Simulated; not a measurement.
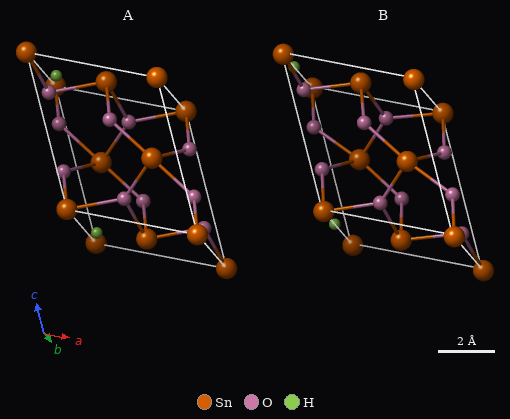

Two geometries of a defect cell of composition Sn4HO8 (cell charge +1), drawn at one scale. One is the start of a relaxation, the other its converged end. The picture is a ball-and-stick view of the cell of the calculation, seen from a free direction.

Method: DFT PBE, scalar-relativistic, plane waves, PAW. Set-up: plane-wave cutoff 420 eV; k-point mesh 3 × 3 × 3; occupations gaussian; smearing width 0.02 eV; no spin polarisation; atoms relaxed in a fixed cell; force threshold 0.02 eV/Å; at most 60 steps.

Which one is relaxed?

Answer. Structure B is the relaxed one. Case: H interstitial, charge +1, atoms relaxed. After 7 geometry steps the energy has fallen by 2.503 eV per cell of the calculation. Largest force component: 1.7 eV/Å at the start, 0.0097 eV/Å at the end. The H atom moves most: 0.69 Å roughly along [−3 −2 1]. By element the largest moves are H 0.69 Å, O 0.37 Å, Sn 0.16 Å. The cell stays as it was. Some distances before and after: H–O 1.768 → 1.005 Å, O–Sn 2.089 → 2.234 Å, O–Sn 2.093 → 2.199 Å, O–Sn 2.093 → 2.042 Å. New bonds form, among them: H–O (1.77 → 1.01 Å). Among the angles between lasting bonds that change: O–Sn–O 90.0° → 81.8°, Sn–O–Sn 101.6° → 109.3°, O–Sn–O 180.0° → 172.4°. Cost: 46 s on 4 threads of Intel(R) Xeon(R) Platinum 8375C CPU @ 2.90GHz (Ice Lake) (shared host), peak memory 0.61 GiB.

Limits of the set-up: the periodic images lie only 5.8 Å apart, so the values are limited by the cell's size; the cell is charged, on a uniform background, and energies carry no finite-size correction.
